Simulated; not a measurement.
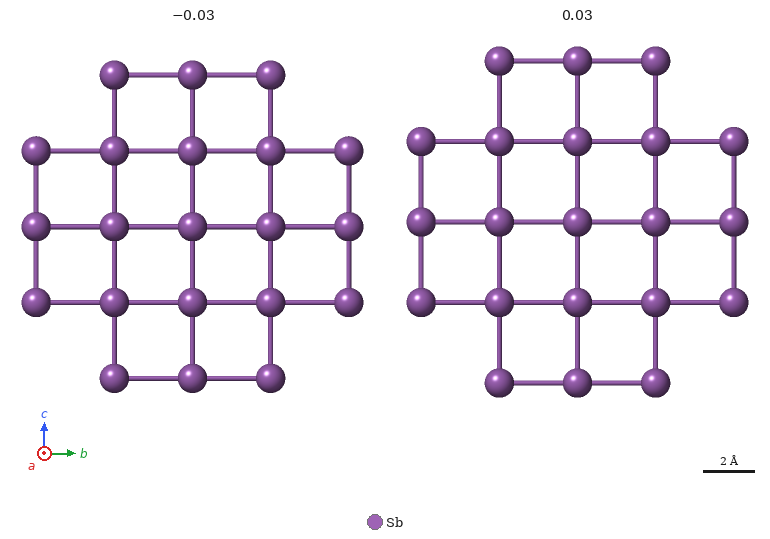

Crystalline Sb (set up in Pm-3m), under strain along c alone (the other axes held, atoms fixed by symmetry), with energies (extrapolated to zero smearing) counted from the relaxed crystal, which is the row at zero. The picture shows the first and the last member. A ball-and-stick model of the cell of the calculation, repeated 1 × 2 × 2 with one cell outlined, seen along the a axis.

Computed with an electronic-structure code: DFT r2SCAN, scalar-relativistic, plane waves, PAW. Settings: plane-wave cutoff 500 eV; k-point mesh 16 × 16 × 16; occupations gaussian; smearing width 0.1 eV; no spin polarisation.

```json
{"strain": "−0.03", "energy (meV/atom)": "12.98", "a (Å)": "3.088", "c (Å)": "2.995"}
{"strain": "−0.02", "energy (meV/atom)": "?", "a (Å)": "?", "c (Å)": "?"}
{"strain": "−0.01", "energy (meV/atom)": "1.16", "a (Å)": "3.088", "c (Å)": "3.057"}
{"strain": "0.0", "energy (meV/atom)": "0.00", "a (Å)": "3.088", "c (Å)": "3.088"}
{"strain": "0.01", "energy (meV/atom)": "1.84", "a (Å)": "3.088", "c (Å)": "3.118"}
{"strain": "0.02", "energy (meV/atom)": "6.31", "a (Å)": "3.088", "c (Å)": "3.149"}
{"strain": "0.03", "energy (meV/atom)": "13.07", "a (Å)": "3.088", "c (Å)": "3.180"}
```

Fill in the missing row.

A parabola through three neighbouring rows (−0.03, −0.01, 0.0) gives, with Lagrange weights, (0.3333)(12.98) + (1.0000)(1.16) + (−0.3333)(0.00) = 5.49 meV/atom. The calculation gives 5.53 meV/atom (a = 3.088 Å, c = 3.026 Å). The estimate is 0.04 meV/atom too low. From the first member to the last: Sb–Sb 2.995 → 3.180 Å.

The whole series:

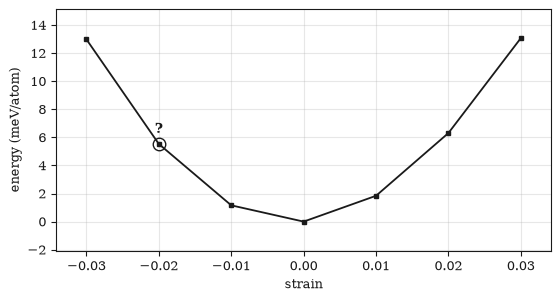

Each member starts from this one structure; whether another phase lies lower wasn't checked.

Timing: 7 of the runs behind this (r2SCAN single point) needed 7.2 to 23 s of wall time each (median 17 s), on one thread of Arm Neoverse V1. Launch command: `dft run input.yaml --threads 1 --pin off --max-ram 2560MiB --backend cpu --events-out ev --progress --plain --runs-dir out`. The hosts were shared, and the program was a development build.
